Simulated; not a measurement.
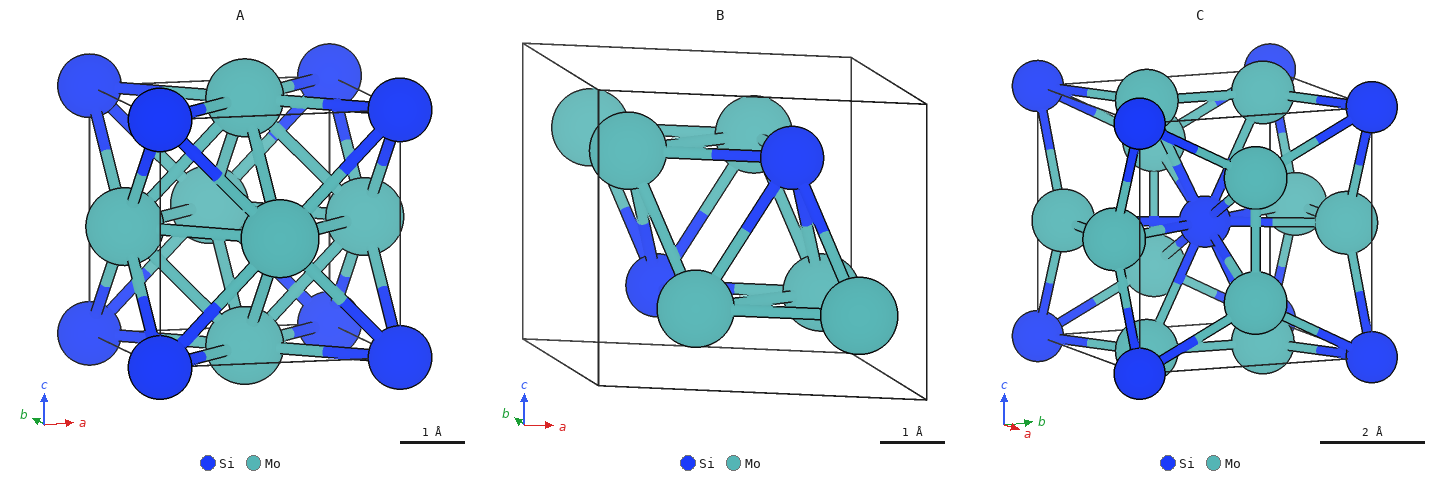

Three structures of SiMo3, each relaxed to rest (conventional cells in solid outline, small ones repeated, each panel with its own scale). Method: DFT PBE, scalar-relativistic, plane waves, PAW, without spin polarisation.

> Name the structure in each panel.

A: Cu₃Au (L1₂) type, Pm-3m; B: 8 atoms a cell on a primitive hexagonal lattice, P6_3/mmc; C: Cr₃Si (A15) type, Pm-3n.

> Which of these is lowest in energy, and how far above it do the others lie?

C, then B (+236 meV/atom) and A (+353 meV/atom), energies at zero smearing.

> Collect the results in a table.

| panel | structure | E − E(lowest) (meV/atom) | volume (Å³/atom) | gap (eV) |
| --- | --- | --- | --- | --- |
| C | Pm-3n | 0 | 14.8 | metal |
| B | P6_3/mmc | 236 | 15.0 | metal |
| A | Pm-3m | 353 | 15.0 | metal |

Some of these may be structure types tried for this composition rather than known phases, and the most stable form need not be among them. Gaps are taken on the k-mesh, the band path or extra points of each run.

Timing: 3 timed runs behind this (PBE cell relaxation; inputs of 4 to 16 atoms) needed 18 to 82 s of wall time each, on 1 to 2 threads of AMD EPYC 7R43 (Zen 3) or Intel Xeon 6975P-C (Granite Rapids). The hosts were shared, so the times are rough. The program was a development build.
